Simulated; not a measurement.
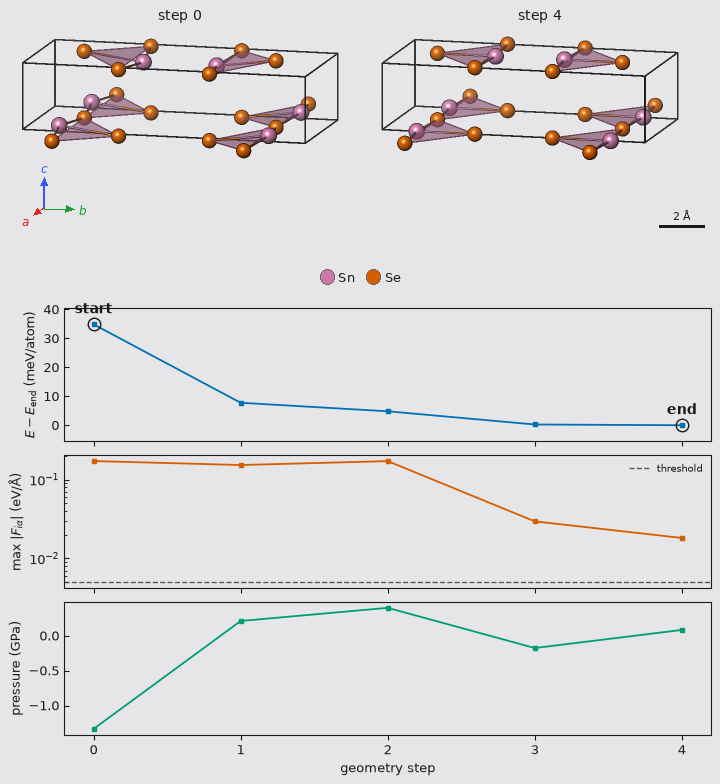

First and last geometry of a relaxation of solid SnSe (set up in Pmmn), with the history of the run. The picture is a polyhedral view of the cell of the calculation, seen slightly off an axis.

Computed with DFT r2SCAN, scalar-relativistic, plane waves, PAW. Settings: plane-wave cutoff 500 eV; k-point mesh 6 × 4 × 12; occupations gaussian; smearing width 0.1 eV; no spin polarisation; cell and atoms relaxed; force threshold 0.005 eV/Å; at most 80 steps.

### What do the curves and the structures tell?

The run was cut off at its time limit before the relaxation converged, so the last structure is only a point on the way. The largest moves relative to the cell, 0.26 Å, are those of Sn atoms. Largest moves by element: Sn 0.26 Å, Se 0.19 Å. Cell: a 5.744 → 5.801 Å (+1.0 %), b 13.133 → 12.207 Å (−7.0 %), c 3.046 → 3.040 Å (−0.2 %). Volume −6.3 %. Among the contacts that change: Se–Sn 2.774 → 2.699 Å. Bond angles that change, for instance: Se–Sn–Se 162.5° → 172.0°, Sn–Se–Sn 162.5° → 172.0°, Sn–Se–Sn 98.4° → 94.0°. The space group (tolerance 0.01 Å) goes from Pmmn (No. 59) to Cmmm (No. 65). The energy falls by 34.8 meV per atom in 4 geometry steps. Largest force component: 0.17 eV/Å at the start, 0.018 eV/Å at the end. The pressure goes from −1.34 to 0.08 GPa. The run took 9.1 min on 2 threads of AMD EPYC 7R13 Processor (Zen 3), with other jobs on the host, peak memory 1.8 GiB.

Limits of the set-up: without a dispersion correction the spacing of layers or molecules that only dispersion holds together is unreliable.
